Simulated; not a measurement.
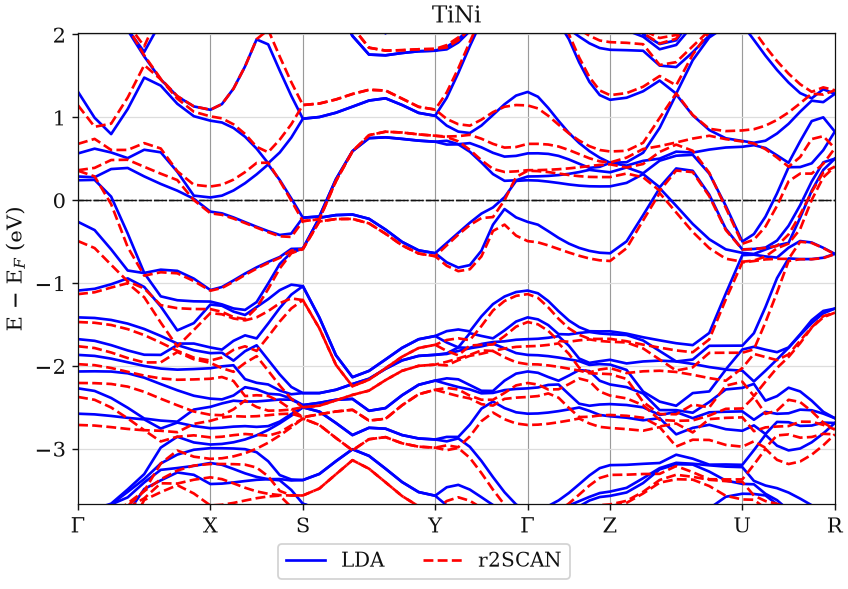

Band structures of TiNi, space group Pmma, 4 atoms in the cell (a = 4.09 Å, b = 2.86 Å, c = 4.59 Å, α = 90.00°, β = 90.00°, γ = 90.00°), by two methods on the same cell. Each is counted from its own Fermi level.

Question: How do the methods compare?

Answer: Both give a metal. Levels within 1 eV of the Fermi level in either run differ by 0.08 eV on average and by 0.23 eV at most (at Γ). Filled levels 1 to 5 eV under it lie 0.15 eV higher on average in LDA than in r2SCAN.

Settings. LDA: all-electron LAPW, collinear spin, ferromagnetic start that ends with little or no moment, no spin-orbit coupling, 7×9×6 k mesh, Fermi-Dirac smearing of 0.05 eV. r2SCAN: all-electron LAPW, collinear spin, ferromagnetic start that ends with little or no moment, no spin-orbit coupling, 7×9×6 k mesh, Fermi-Dirac smearing of 0.05 eV.

In reduced coordinates of the cell that was run, X is (0, −0.5, 0), S is (−0.5, −0.5, 0), Y is (−0.5, 0, 0), Z is (0, 0, −0.5), U is (0, −0.5, −0.5) and R is (−0.5, −0.5, −0.5). The cell is at −0 GPa in r2SCAN and −9 GPa in LDA. The cell comes from a database of computed structures, and whether it is the stable form of this composition wasn't checked.

Wall-clock times with 4 atoms in the input: LDA band structure, 26 s; r2SCAN band structure, 45 s. They ran on 4 threads of Intel Xeon 6975P-C (Granite Rapids). The times give a sense of scale, and aren't a controlled comparison. The hosts were shared, and the program was a development build.
